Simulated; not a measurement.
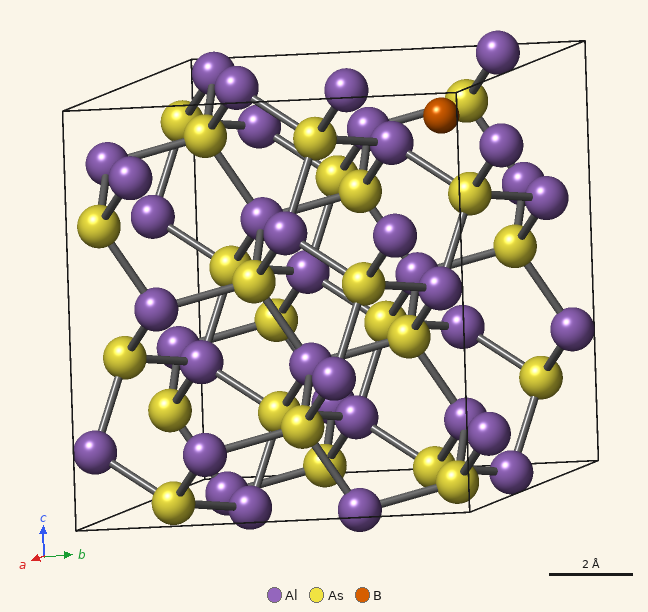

This ball-and-stick model is shown slightly off an axis. Thin lines show the simulation cell, with boundary atoms drawn in all their periodic places. Cell: a = 10.462 Å, b = 10.462 Å, c = 10.462 Å, α = 84.00°, β = 84.00°, γ = 84.00°.

State composition, symmetry and coordination.

- Its composition is Al₂₄BAs₂₄.
- The atoms follow space group R3 (No. 146); the Bravais lattice is rhombohedral (trigonal R).
- Atoms per cell: 49 (24 Al, 1 B, 24 As).
- Neighbours within bonding distance: Al 4 to 5 (mean 4.1), B 3 and As 4.

The initial geometry was a structure listed in the Materials Project, repeated into a supercell with a point defect put in. Earlier steps of the study may have refined or changed the cell and positions. It was set up as input for a calculation with the program.

The PBE relaxation behind this (49 atoms in its input) was stopped at its time limit after 7.8 min of wall time on 4 threads (processor not recorded). The program was a development build.
